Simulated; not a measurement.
Geometry relaxation of Hf₅VSi₆O₂₄ (part 1 of 3)

System: Hf₅VSi₆O₂₄ (defect cell, 36 atoms in the cell).
Method: DFT PBEsol, scalar-relativistic, plane waves, PAW, spin-polarised.

The structure derives from a Materials Project entry. It belongs to a series of runs on one base structure; here: V_Hf, charge +0, atoms relaxed at the host's cell. Figures and captions count atoms from 1; the log counts them from 0 in places.

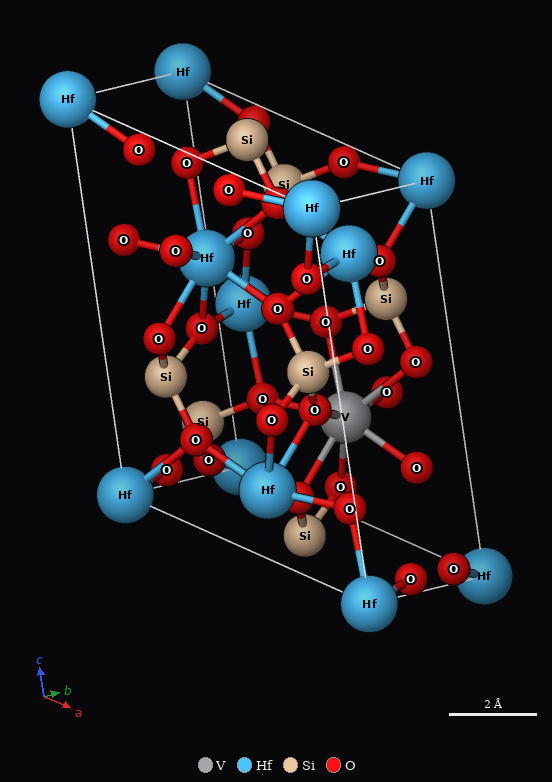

Figure 1. The input geometry (ball-and-stick view of the cell of the calculation, seen slightly off an axis). An atom can appear more than once, as a periodic image.

### The input
```yaml
crystal:
  lattice:
    - [0.0, 6.5820233956, 0.0]
    - [-6.5820233956, 0.0, 0.0]
    - [3.2910116978, -3.2910116978, 8.9492009019]
  atoms:
    - { symbol: V, position: [0.6666666667, 0.6666666667, 0.3333333333], spin: 2.0 }
    - { symbol: Hf, position: [0.3333333333, 0.3333333333, 0.6666666667] }
    - { symbol: Hf, position: [0.0, 0.0, 0.0] }
    - { symbol: Hf, position: [0.5833333333, 0.0833333333, 0.1666666667] }
    - { symbol: Hf, position: [0.25, 0.75, 0.5] }
    - { symbol: Hf, position: [0.9166666667, 0.4166666667, 0.8333333333] }
    - { symbol: Si, position: [0.0833333333, 0.5833333333, 0.1666666667] }
    - { symbol: Si, position: [0.75, 0.25, 0.5] }
    - { symbol: Si, position: [0.4166666667, 0.9166666667, 0.8333333333] }
    - { symbol: Si, position: [0.5, 0.5, 0.0] }
    - { symbol: Si, position: [0.1666666667, 0.1666666667, 0.3333333333] }
    - { symbol: Si, position: [0.8333333333, 0.8333333333, 0.6666666667] }
    - { symbol: O, position: [0.2545833682, 0.4393750169, 0.8787500339] }
    - { symbol: O, position: [0.9212500348, 0.1060416836, 0.2120833672] }
    - { symbol: O, position: [0.5879167015, 0.7727083503, 0.5454167006] }
    - { symbol: O, position: [0.0227083503, 0.3379167015, 0.0454167006] }
    - { symbol: O, position: [0.6893750169, 0.0045833682, 0.3787500339] }
    - { symbol: O, position: [0.3560416836, 0.6712500348, 0.7120833672] }
    - { symbol: O, position: [0.0227083503, 0.7074999991, 0.0454167006] }
    - { symbol: O, position: [0.6893750169, 0.3741666657, 0.3787500339] }
    - { symbol: O, position: [0.3560416836, 0.0408333324, 0.7120833672] }
    - { symbol: O, position: [0.2908333324, 0.1060416836, 0.2120833672] }
    - { symbol: O, position: [0.9574999991, 0.7727083503, 0.5454167006] }
    - { symbol: O, position: [0.6241666657, 0.4393750169, 0.8787500339] }
    - { symbol: O, position: [0.5606249831, 0.7454166318, 0.1212499661] }
    - { symbol: O, position: [0.2272916497, 0.4120832985, 0.4545832994] }
    - { symbol: O, position: [0.8939583164, 0.0787499652, 0.7879166328] }
    - { symbol: O, position: [0.3287499652, 0.6439583164, 0.2879166328] }
    - { symbol: O, position: [0.9954166318, 0.3106249831, 0.6212499661] }
    - { symbol: O, position: [0.6620832985, 0.9772916497, 0.9545832994] }
    - { symbol: O, position: [0.9591666676, 0.6439583164, 0.2879166328] }
    - { symbol: O, position: [0.6258333343, 0.3106249831, 0.6212499661] }
    - { symbol: O, position: [0.2925000009, 0.9772916497, 0.9545832994] }
    - { symbol: O, position: [0.2272916497, 0.0425000009, 0.4545832994] }
    - { symbol: O, position: [0.8939583164, 0.7091666676, 0.7879166328] }
    - { symbol: O, position: [0.5606249831, 0.3758333343, 0.1212499661] }
  host:
    lattice:
      - [-3.2910116978, 3.2910116978, 2.9830669673]
      - [3.2910116978, -3.2910116978, 2.9830669673]
      - [3.2910116978, 3.2910116978, -2.9830669673]
    atoms:
      - { symbol: Hf, position: [0.0, 0.0, 0.0] }
      - { symbol: Hf, position: [0.75, 0.25, 0.5] }
      - { symbol: Si, position: [0.25, 0.75, 0.5] }
      - { symbol: Si, position: [0.5, 0.5, 0.0] }
      - { symbol: O, position: [0.1333334021, 0.3181250508, 0.8152083512] }
      - { symbol: O, position: [0.0681250508, 0.7529166996, 0.6847916488] }
      - { symbol: O, position: [0.0681250508, 0.3833334021, 0.3152083512] }
      - { symbol: O, position: [0.5029166996, 0.3181250508, 0.1847916488] }
      - { symbol: O, position: [0.6818749492, 0.4970833004, 0.8152083512] }
      - { symbol: O, position: [0.6166665979, 0.9318749492, 0.6847916488] }
      - { symbol: O, position: [0.2470833004, 0.9318749492, 0.3152083512] }
      - { symbol: O, position: [0.6818749492, 0.8666665979, 0.1847916488] }
basis:
  ecutwfc: 420
  xc_grid: 2
kpoints:
  mp_grid: { grid: [2, 2, 2], shift: [0.0, 0.0, 0.0] }
hamiltonian:
  xc: pbesol
scf:
  occupations: { method: gaussian, width: 0.02 }
  lower_state_search: "off"
output:
  forces: true
  stress: false
  eigenvalues: true
  populations: true
  charged_corrections:
    defect_position: [0.66666667, 0.66666667, 0.33333333]
    epsilon: [[12.0171, 0.0, 0.0], [0.0, 12.0171, 0.0], [0.0, 0.0, 11.9651]]
  write_density: true
  write_potential: true
  elf: true
  volumetric_format: npy
magnetization:
  spin_polarized: true
relax:
  adjacent_minimum: "off"
  f_tol: 0.03
  max_steps: 40
```

Machine: 8 threads of AMD EPYC (Zen 4), 24 GiB of memory available, shared host.

Launched with:
```bash
dft run input.yaml --threads 8 --pin off --max-ram 16384MiB --backend cpu --events-out ev --progress --plain --runs-dir out
```

### Log
```
Engine: dft, x86_64-unknown-linux-gnu
Pseudopotentials: kind: paw
Pseudopotential: V, paw, valence charge 13, recommended cutoff 420 eV (normal), V.paw
Pseudopotential: Hf, paw, valence charge 26, recommended cutoff 420 eV (normal), Hf.paw
Pseudopotential: Si, paw, valence charge 4, recommended cutoff 420 eV (normal), Si.paw
Pseudopotential: O, paw, valence charge 6, recommended cutoff 420 eV (normal), O.paw
Functional definition: PBEsol
  exchange = pbesol_x
  correlation = pbesol_c
Crystal: 36 atoms, lattice volume = 387.707 Å³
Basis set: ecut = 420 eV, 7565 PW (Γ), exchange–correlation on 90×90×144 points (8 copies of the dense FFT grid, shifted against one another)
Bands: 193, of which v1, the nominal top of the filled ones, is band 156 counted from 1 (155 counted from 0)
Symmetry: 8 space group operations
Space group: I-4m2 (ITA 119), of the structure as read, at distance tolerance 7.3e-5 Å
Magnetic group: BNS 119.315 (UNI 975), of the structure as read, at distance tolerance 7.3e-5 Å
k-points: 4 of 8
Non-local potential: V, projectors of the file, l = 0: 3, l = 1: 2, l = 2: 3, l = 3: 1
Non-local potential: Hf, projectors of the file, l = 0: 3, l = 1: 2, l = 2: 2, l = 3: 3
Non-local potential: Si, projectors of the file, l = 0: 2, l = 1: 2, l = 2: 2
Non-local potential: O, projectors of the file, l = 0: 2, l = 1: 2, l = 2: 1
PAW form: soft (Blöchl's): semilocal exchange-correlation on the pseudo side does not see the compensation charge
PAW frozen core: V, regenerated for the run's functional, and the local potential with it (the file was generated under x = pbe(κ = 0.804, μ = 0.2195149727645171), c = pbe(β = 0.06672455060314922))
PAW frozen core: Hf, regenerated for the run's functional, and the local potential with it (the file was generated under x = pbe(κ = 0.804, μ = 0.2195149727645171), c = pbe(β = 0.06672455060314922))
PAW frozen core: Si, regenerated for the run's functional, and the local potential with it (the file was generated under x = pbe(κ = 0.804, μ = 0.2195149727645171), c = pbe(β = 0.06672455060314922))
PAW frozen core: O, regenerated for the run's functional, and the local potential with it (the file was generated under x = pbe(κ = 0.804, μ = 0.2195149727645171), c = pbe(β = 0.06672455060314922))
PAW one-centre angular grid: V, 590 points (default); XC on 64 Gauss nodes
PAW one-centre angular grid: Hf, 590 points (default); XC on 64 Gauss nodes
PAW one-centre angular grid: Si, 110 points (default); XC on 64 Gauss nodes
PAW one-centre angular grid: O, 110 points (default); XC on 64 Gauss nodes
Initial density: superposition of atomic densities (chi_scale 0.1, normalization cell, long waves kept (reshape's long-wave potential 0.46 eV rms))
Starting moments: Σ|m| = 2 μB on 1 of 36 sites
Initial wavefunctions: pseudopotential atomic-orbital guess
Functional: x = pbesol(κ = 0.804, μ = 0.12345679012345678), c = pbesol(β = 0.046)
SCF iter   1: F=—  HF=-98141.434789 eV  |F-HF|=—  |Δ(HF+E_count)|=         —  Δρ=7.43e-2 (↑7.43e-2 ↓5.65e-2)  dr2=1.29e2  dr2_m=2.61e0  M=0.155 μB ∫|m|=0.789 μB  β_m=0.30  ethr=3.10e-3  ⟨swp⟩=6.0  Hψ=5247  notcnv=0  defer=149
preconditioner: auto → Kerker (q_TF=auto, 2.630 Å⁻¹)  [metal: Δε(μ)=0.001 eV  Ē_g=15.119 eV  σ=0.020 eV  W_gap=0.03  n_scr=110 (ndim 8)  ℏωp=30.6 eV  f_vac=0.000  D(μ)=45.07/eV (n_scr^D=616)]
spin=Collinear: Kerker preconditioning applied to the charge; magnetization (m = ρ↑ − ρ↓) channel mixes plain (no charge-response kernel on spin).
SCF iter   2: F=—  HF=-98128.506688 eV  |F-HF|=—  |Δ(HF+E_count)|=    1.29e1  Δρ=4.04e-2 (↑4.04e-2 ↓4.00e-2)  dr2=4.71e1  dr2_m=2.51e-1  M=1.000 μB ∫|m|=1.601 μB  β_m=0.30  ethr=3.10e-3  ⟨swp⟩=2.8  Hψ=3046  notcnv=0  defer=251
preconditioner: auto → Resta (q_TF=auto, 2.630 Å⁻¹)  ε∞=5.4  [insulator: Δε(μ)=0.213 eV  Ē_g=14.644 eV  σ=0.020 eV  W_gap=1.00  n_scr=110 (ndim 8)  ℏωp=30.6 eV  f_vac=0.000  D(μ)=0.00/eV (n_scr^D=0)  ε∞_Penn≈5.4]
spin=Collinear: Resta preconditioning applied to the charge; magnetization (m = ρ↑ − ρ↓) channel mixes plain (no charge-response kernel on spin).
SCF iter   3: F=—  HF=-98119.099309 eV  |F-HF|=—  |Δ(HF+E_count)|=    9.41e0  Δρ=2.88e-2 (↑2.88e-2 ↓2.18e-2)  dr2=1.98e1  dr2_m=2.65e-1  M=1.000 μB ∫|m|=1.282 μB  β_m=0.30  ethr=3.10e-3  ⟨swp⟩=3.4  Hψ=3472  notcnv=0  defer=253
SCF iter   4: F=—  HF=-98114.625795 eV  |F-HF|=—  |Δ(HF+E_count)|=    4.47e0  Δρ=1.44e-2 (↑1.44e-2 ↓1.03e-2)  dr2=5.12e0  dr2_m=1.10e-1  M=1.000 μB ∫|m|=1.344 μB  β_m=0.30  ethr=3.10e-3  ⟨swp⟩=2.9  Hψ=2729  notcnv=0  defer=252
SCF iter   5: F=—  HF=-98114.026600 eV  |F-HF|=—  |Δ(HF+E_count)|=   5.99e-1  Δρ=7.92e-3 (↑7.92e-3 ↓7.84e-3)  dr2=1.54e0  dr2_m=4.58e-2  M=1.000 μB ∫|m|=1.372 μB  β_m=1.00  ethr=1.65e-3  ⟨swp⟩=2.5  Hψ=1837  notcnv=0  defer=253
SCF iter   6: F=—  HF=-98114.097467 eV  |F-HF|=—  |Δ(HF+E_count)|=   7.09e-2  Δρ=5.54e-3 (↑5.54e-3 ↓4.87e-3)  dr2=4.71e-1  dr2_m=1.38e-3  M=1.000 μB ∫|m|=1.437 μB  β_m=1.00  ethr=4.94e-4  ⟨swp⟩=3.8  Hψ=3044  notcnv=0  defer=248
SCF iter   7: F=—  HF=-98114.009921 eV  |F-HF|=—  |Δ(HF+E_count)|=   8.75e-2  Δρ=2.90e-3 (↑2.90e-3 ↓2.83e-3)  dr2=1.51e-1  dr2_m=1.68e-4  M=1.000 μB ∫|m|=1.413 μB  β_m=1.00  ethr=1.52e-4  ⟨swp⟩=2.0  Hψ=1630  notcnv=0  defer=254
SCF iter   8: F=—  HF=-98114.004122 eV  |F-HF|=—  |Δ(HF+E_count)|=   5.80e-3  Δρ=9.31e-4 (↑9.31e-4 ↓8.87e-4)  dr2=9.48e-3  dr2_m=2.22e-4  M=1.000 μB ∫|m|=1.384 μB  β_m=0.30  ethr=4.85e-5  ⟨swp⟩=2.5  Hψ=2557  notcnv=0  defer=264
Mixer restart at iter 8: flushing history
spin-set hold released at iteration 8 (site moments contracting): the magnetisation degrees of freedom join the quasi-Newton model from the next iteration; the mixer history was flushed
SCF iter   9: F=—  HF=-98114.009476 eV  |F-HF|=—  |Δ(HF+E_count)|=   5.35e-3  Δρ=8.05e-4 (↑8.05e-4 ↓6.59e-4)  dr2=5.19e-3  dr2_m=2.45e-4  M=1.000 μB ∫|m|=1.375 μB  β_m=0.65  ethr=3.05e-6  ⟨swp⟩=2.0  Hψ=2899  notcnv=0  defer=264
SCF iter  10: F=—  HF=-98114.019504 eV  |F-HF|=—  |Δ(HF+E_count)|=   1.00e-2  Δρ=1.07e-3 (↑1.07e-3 ↓1.05e-3)  dr2=2.21e-2  dr2_m=9.93e-6  M=1.000 μB ∫|m|=1.364 μB  β_m=0.50  ethr=1.67e-6  ⟨swp⟩=2.0  Hψ=2560  notcnv=0  defer=264
SCF iter  11: F=—  HF=-98114.017006 eV  |F-HF|=—  |Δ(HF+E_count)|=   2.50e-3  Δρ=2.78e-4 (↑2.78e-4 ↓1.60e-4)  dr2=6.82e-4  dr2_m=5.75e-5  M=1.000 μB ∫|m|=1.349 μB  β_m=0.63  ethr=1.67e-6  ⟨swp⟩=2.0  Hψ=2560  notcnv=0  defer=264
SCF iter  12: F=—  HF=-98114.016957 eV  |F-HF|=—  |Δ(HF+E_count)|=   4.93e-5  Δρ=7.05e-5 (↑7.05e-5 ↓6.53e-5)  dr2=5.80e-5  dr2_m=6.03e-6  M=1.000 μB ∫|m|=1.346 μB  β_m=0.62  ethr=2.19e-7  ⟨swp⟩=2.0  Hψ=2495  notcnv=0  defer=264
iter 13 did not close the SCF: its close was put off for a magnetic moment that had not settled (scf_convergence_deferred on its scf_iter line)
SCF iter  13: F=-98114.016966 eV  HF=-98114.016963 eV  |F-HF|=2.32e-6  |Δ(HF+E_count)|=   6.00e-6  Δρ=4.11e-5 (↑4.11e-5 ↓4.06e-5)  dr2=2.25e-5  dr2_m=2.10e-6  M=1.000 μB ∫|m|=1.345 μB  β_m=0.81  ethr=7.23e-9  ⟨swp⟩=18.0  Hψ=16406  notcnv=0
SCF iter  14: F=-98114.016967 eV  HF=-98114.016972 eV  |F-HF|=5.68e-6  |Δ(HF+E_count)|=   9.09e-6  Δρ=2.27e-5 (↑2.07e-5 ↓2.27e-5)  dr2=5.85e-6  dr2_m=2.21e-7  M=1.000 μB ∫|m|=1.344 μB  ethr=7.23e-9  ⟨swp⟩=7.5  Hψ=10860  notcnv=0
SCF 1 converged in 14 iterations: F = -98114.016967 eV  dr2 = 5.85e-6
  greatest PAW one-centre occupation: 1.000 electrons in one spin orbital (limit 2), on the V atom at site 0 (counted from 0), in its partial waves of l = 0
relax step   1: F+E_penalty+E_count = -98114.01696662 eV  Δ(F+E_penalty+E_count) = +0.000e0 eV  max|allowed force component| = 9.791e-1 eV/Å  Δτ_max = 0.0000 Å  (14 SCF iters, dr2 threshold 2.25e-5 eV, accepted)
Initial density: handed on by an earlier stage of this run
Starting moments: Σ|m| = 2 μB on 1 of 36 sites; this step starts from the density that it was given
Initial wavefunctions: those handed on with the density
iter 1 solved again at ethr=2.66e-5 eV; its pass at ethr=3.10e-3 eV (dr2=8.26e-2 eV) is discarded
SCF iter   1: F=—  HF=-98114.225776 eV  |F-HF|=—  |Δ(HF+E_count)|=         —  Δρ=3.35e-3 (↑3.35e-3 ↓3.15e-3)  dr2=8.20e-2  dr2_m=4.87e-4  M=1.000 μB ∫|m|=1.319 μB  β_m=0.30  ethr=2.66e-5  ⟨swp⟩=2.5  Hψ=5196  notcnv=0  defer=264
preconditioner: auto → Resta (q_TF=auto, 2.630 Å⁻¹)  ε∞=4.8  [insulator: Δε(μ)=0.498 eV  Ē_g=16.668 eV  σ=0.020 eV  W_gap=1.00  n_scr=110 (ndim 8)  ℏωp=32.3 eV  f_vac=0.035  D(μ)=0.00/eV (n_scr^D=0)  ε∞_Penn≈4.8]
spin=Collinear: Resta preconditioning applied to the charge; magnetization (m = ρ↑ − ρ↓) channel mixes plain (no charge-response kernel on spin).
SCF iter   2: F=—  HF=-98114.214187 eV  |F-HF|=—  |Δ(HF+E_count)|=   1.16e-2  Δρ=2.34e-3 (↑2.34e-3 ↓2.22e-3)  dr2=3.97e-2  dr2_m=2.68e-4  M=1.000 μB ∫|m|=1.316 μB  β_m=0.62  ethr=2.64e-5  ⟨swp⟩=2.0  Hψ=2426  notcnv=0  defer=264
SCF iter   3: F=—  HF=-98114.205423 eV  |F-HF|=—  |Δ(HF+E_count)|=   8.76e-3  Δρ=6.35e-4 (↑6.35e-4 ↓4.85e-4)  dr2=4.69e-3  dr2_m=3.99e-5  M=1.000 μB ∫|m|=1.304 μB  β_m=0.62  ethr=1.28e-5  ⟨swp⟩=2.0  Hψ=2472  notcnv=0  defer=264
SCF iter   4: F=—  HF=-98114.205219 eV  |F-HF|=—  |Δ(HF+E_count)|=   2.04e-4  Δρ=4.13e-4 (↑4.13e-4 ↓3.91e-4)  dr2=3.01e-3  dr2_m=2.53e-6  M=1.000 μB ∫|m|=1.309 μB  β_m=0.55  ethr=1.51e-6  ⟨swp⟩=2.0  Hψ=2560  notcnv=0  defer=264
SCF iter   5: F=—  HF=-98114.204914 eV  |F-HF|=—  |Δ(HF+E_count)|=   3.05e-4  Δρ=1.61e-4 (↑1.42e-4 ↓1.61e-4)  dr2=4.23e-4  dr2_m=5.96e-7  M=1.000 μB ∫|m|=1.306 μB  β_m=0.56  ethr=9.69e-7  ⟨swp⟩=2.0  Hψ=2512  notcnv=0  defer=264
SCF iter   6: F=-98114.204844 eV  HF=-98114.204862 eV  |F-HF|=1.82e-5  |Δ(HF+E_count)|=   5.17e-5  Δρ=4.85e-5 (↑3.98e-5 ↓4.85e-5)  dr2=4.28e-5  dr2_m=2.03e-7  M=1.000 μB ∫|m|=1.304 μB  ethr=1.93e-8  ⟨swp⟩=16.1  Hψ=13039  notcnv=0
SCF 2 converged in 6 iterations: F = -98114.204844 eV  dr2 = 4.28e-5
[... from here on the iterations of each SCF are left out, up to the last one ...]
relax step   2: F+E_penalty+E_count = -98114.20484423 eV  Δ(F+E_penalty+E_count) = -1.879e-1 eV  max|allowed force component| = 3.943e-1 eV/Å  Δτ_max = 0.0615 Å  (6 SCF iters, dr2 threshold 5.99e-5 eV, accepted)
preconditioner: auto → Resta (q_TF=auto, 2.630 Å⁻¹)  ε∞=4.8  [insulator: Δε(μ)=0.562 eV  Ē_g=16.657 eV  σ=0.020 eV  W_gap=1.00  n_scr=110 (ndim 8)  ℏωp=32.3 eV  f_vac=0.035  D(μ)=0.00/eV (n_scr^D=0)  ε∞_Penn≈4.8]
spin=Collinear: Resta preconditioning applied to the charge; magnetization (m = ρ↑ − ρ↓) channel mixes plain (no charge-response kernel on spin).
SCF 3 converged in 6 iterations: F = -98114.251064 eV  dr2 = 1.64e-6
relax step   3: F+E_penalty+E_count = -98114.25106438 eV  Δ(F+E_penalty+E_count) = -4.622e-2 eV  max|allowed force component| = 2.873e-1 eV/Å  Δτ_max = 0.0304 Å  (6 SCF iters, dr2 threshold 9.72e-6 eV, accepted)
preconditioner: auto → Resta (q_TF=auto, 2.630 Å⁻¹)  ε∞=4.8  [insulator: Δε(μ)=0.611 eV  Ē_g=16.660 eV  σ=0.020 eV  W_gap=1.00  n_scr=110 (ndim 8)  ℏωp=32.3 eV  f_vac=0.035  D(μ)=0.00/eV (n_scr^D=0)  ε∞_Penn≈4.8]
spin=Collinear: Resta preconditioning applied to the charge; magnetization (m = ρ↑ − ρ↓) channel mixes plain (no charge-response kernel on spin).
SCF 4 converged in 5 iterations: F = -98114.259035 eV  dr2 = 1.29e-5
relax step   4: F+E_penalty+E_count = -98114.25903518 eV  Δ(F+E_penalty+E_count) = -7.971e-3 eV  max|allowed force component| = 1.912e-1 eV/Å  Δτ_max = 0.0242 Å  (5 SCF iters, dr2 threshold 1.34e-5 eV, accepted)
preconditioner: auto → Resta (q_TF=auto, 2.630 Å⁻¹)  ε∞=4.8  [insulator: Δε(μ)=0.617 eV  Ē_g=16.659 eV  σ=0.020 eV  W_gap=1.00  n_scr=110 (ndim 8)  ℏωp=32.3 eV  f_vac=0.035  D(μ)=0.00/eV (n_scr^D=0)  ε∞_Penn≈4.8]
spin=Collinear: Resta preconditioning applied to the charge; magnetization (m = ρ↑ − ρ↓) channel mixes plain (no charge-response kernel on spin).
SCF 5 converged in 4 iterations: F = -98114.263444 eV  dr2 = 1.21e-5
relax step   5: F+E_penalty+E_count = -98114.26344401 eV  Δ(F+E_penalty+E_count) = -4.409e-3 eV  max|allowed force component| = 1.460e-2 eV/Å  Δτ_max = 0.0079 Å  (4 SCF iters, dr2 threshold 1.62e-5 eV, accepted)
iter 1 solved again at ethr=3.89e-9 eV; its pass at ethr=3.10e-3 eV (dr2=1.21e-5 eV) is discarded
SCF iter   1: F=—  HF=-98114.263454 eV  |F-HF|=—  |Δ(HF+E_count)|=         —  Δρ=3.11e-5 (↑3.11e-5 ↓2.98e-5)  dr2=1.21e-5  dr2_m=1.27e-8  M=1.000 μB ∫|m|=1.280 μB  β_m=0.30  ethr=3.89e-9  ⟨swp⟩=1.0  Hψ=3616  notcnv=0
preconditioner: auto → Resta (q_TF=auto, 2.630 Å⁻¹)  ε∞=4.8  [insulator: Δε(μ)=0.616 eV  Ē_g=16.659 eV  σ=0.020 eV  W_gap=1.00  n_scr=110 (ndim 8)  ℏωp=32.3 eV  f_vac=0.035  D(μ)=0.00/eV (n_scr^D=0)  ε∞_Penn≈4.8]
spin=Collinear: Resta preconditioning applied to the charge; magnetization (m = ρ↑ − ρ↓) channel mixes plain (no charge-response kernel on spin).
SCF iter   2: F=—  HF=-98114.263452 eV  |F-HF|=—  |Δ(HF+E_count)|=   1.68e-6  Δρ=1.59e-5 (↑1.59e-5 ↓1.42e-5)  dr2=1.86e-6  dr2_m=2.09e-8  M=1.000 μB ∫|m|=1.281 μB  β_m=0.33  ethr=3.88e-9  ⟨swp⟩=2.2  Hψ=2411  notcnv=0
SCF iter   3: F=—  HF=-98114.263452 eV  |F-HF|=—  |Δ(HF+E_count)|=   7.46e-8  Δρ=9.87e-6 (↑9.87e-6 ↓9.80e-6)  dr2=8.24e-7  dr2_m=7.95e-9  M=1.000 μB ∫|m|=1.281 μB  β_m=0.53  ethr=5.98e-10  ⟨swp⟩=1.6  Hψ=1284  notcnv=0
SCF iter   4: F=—  HF=-98114.263452 eV  |F-HF|=—  |Δ(HF+E_count)|=   3.45e-8  Δρ=4.13e-6 (↑4.13e-6 ↓3.28e-6)  dr2=1.54e-7  dr2_m=2.61e-9  M=1.000 μB ∫|m|=1.281 μB  β_m=0.54  ethr=2.65e-10  ⟨swp⟩=2.4  Hψ=2360  notcnv=0
SCF iter   5: F=-98114.263452 eV  HF=-98114.263452 eV  |F-HF|=2.34e-9  |Δ(HF+E_count)|=  2.91e-10  Δρ=8.15e-7 (↑8.10e-7 ↓8.15e-7)  dr2=9.10e-9  dr2_m=2.05e-10  M=1.000 μB ∫|m|=1.281 μB  ethr=3.22e-11  ⟨swp⟩=8.0  Hψ=8957  notcnv=0
SCF 6 converged in 5 iterations: F = -98114.263452 eV  dr2 = 9.10e-9
relax step   6: F+E_penalty+E_count = -98114.26345215 eV  Δ(F+E_penalty+E_count) = -8.134e-6 eV  max|allowed force component| = 1.557e-2 eV/Å  Δτ_max = 0.0000 Å  (5 SCF iters, accepted)
```

Run time: the PBEsol relaxation behind this (36 atoms in its input) took 29 s (wall time) on 8 threads of AMD EPYC 9B14 (Zen 4). The machine was shared with other jobs. The program was a development build.
